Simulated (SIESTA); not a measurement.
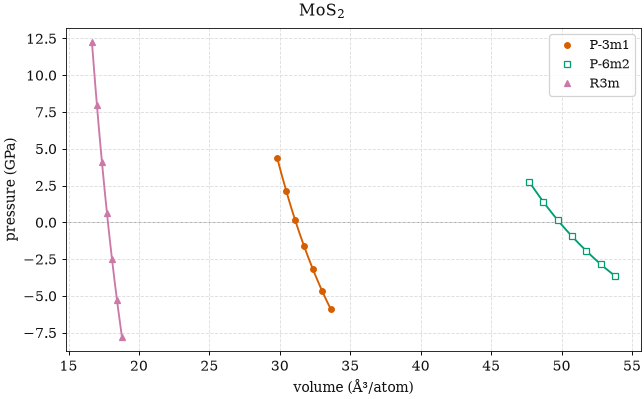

Method: DFT in numerical atomic orbitals with pseudopotentials, no spin polarisation; energies at scaled volumes of the given cell, shape and fractions fixed, counted from the fit's minimum, third-order Birch-Murnaghan fit (SIESTA 5.4.2). Level: LDA.

| setting | value |
| --- | --- |
| occupations | Fermi–Dirac |
| smearing width | 0.05 eV |
| potentials | PseudoDojo 0.4 standard, converted to PSML, two zetas on semicore shells |

Caption: Pressure against volume, with one curve for each structure, for MoS₂.

Settings that differ: P-3m1: k mesh 10×10×2; P-6m2: k mesh 10×10×2; R3m: k mesh 10×10×10.

The fitted equilibrium volumes, smallest first, are R3m 17.798, P-3m1 31.143, P-6m2 49.864 Å³/atom. The fitted bulk moduli, smallest first, are P-6m2 56.6, P-3m1 91.1, R3m 161.0 GPa. For P-3m1, the pressure falls from 4.36 GPa at volume 29.82 Å³/atom to −5.91 GPa at 33.62 Å³/atom, and changes sign near 31.14 Å³/atom. For P-6m2, the pressure falls from 2.78 GPa at volume 47.69 Å³/atom to −3.62 GPa at 53.78 Å³/atom, and changes sign near 49.9 Å³/atom. For R3m, the pressure falls from 12.23 GPa at volume 16.66 Å³/atom to −7.77 GPa at 18.79 Å³/atom, and changes sign near 17.80 Å³/atom.

Note: mulliken charges mean little with such far-reaching orbitals; the atomic fractions, and in a volume scan the shape, are frozen while scaling, which makes layered, chain and framework solids too stiff.

Wall time of the runs, where recorded: LDA single point (6 runs, 3 atoms), 4 to 4.6 min each; LDA equation of state (3 runs, 3 to 6 atoms), 9.6 to 30 min each. They ran on one thread of Intel Xeon 6975P-C (Granite Rapids) or Intel Xeon at 2.5 GHz (Skylake/Cascade Lake). The times give a sense of scale, and aren't a controlled comparison. The hosts were shared with other jobs, which can slow a run.
